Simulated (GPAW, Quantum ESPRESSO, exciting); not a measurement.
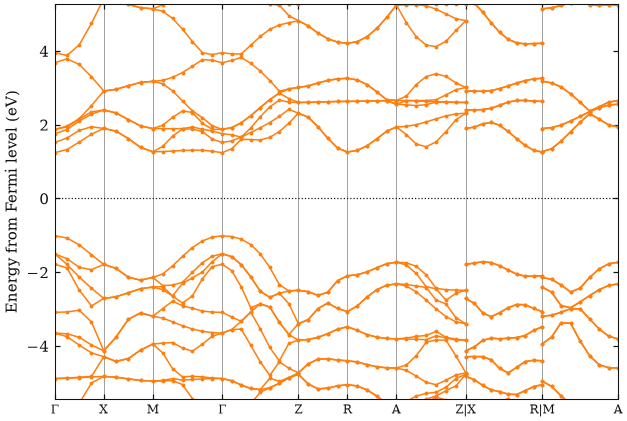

Band structure. Energies are counted from the Fermi level.

Question: Which of these calculations gave it?
A. fcc Cu, space group Fm-3m, 1 atom in the primitive cell (cubic a = 3.615 Å); PBE+U
B. CsCl-type TiPd, space group Pm-3m, 2 atoms in the cell (cubic a = 3.180 Å); LDA
C. rutile TiO₂, space group P4_2/mnm (No. 136), 6 atoms in the cell (a = 4.600 Å, c = 2.959 Å (tetragonal axes)); MS2

Answer: C. The bands leave a gap. The gap along this path is 2.25 eV and direct: both edges lie at Γ. At R the lowest conduction band lies only 0.02 eV higher. The top valence level at Γ is a single band, not degenerate (spin aside). The top valence band spans 1.6 eV and the lowest conduction band 1.1 eV. A primitive tetragonal lattice: the path Γ–X–M–Γ–Z–R–A–Z|X–R|M–A runs through the special points of its Brillouin zone.

Method: MS2, GPAW PAW data sets (gpaw-data 1.2.1), no spin polarisation, no spin-orbit coupling, 4×4×6 k mesh, 800 eV cutoff, Fermi-Dirac smearing of 0.05 eV (GPAW 26.7.0).

The k mesh is coarse. The PAW data sets were made with another functional. LDA, GGA and most meta-GGA functionals understate gaps. The cell is a database's computed one.

Wall time: PBE+U band structure in Quantum ESPRESSO, 15 s on one thread of Intel Xeon 6975P-C (Granite Rapids). The hosts were shared, so the times are rough.
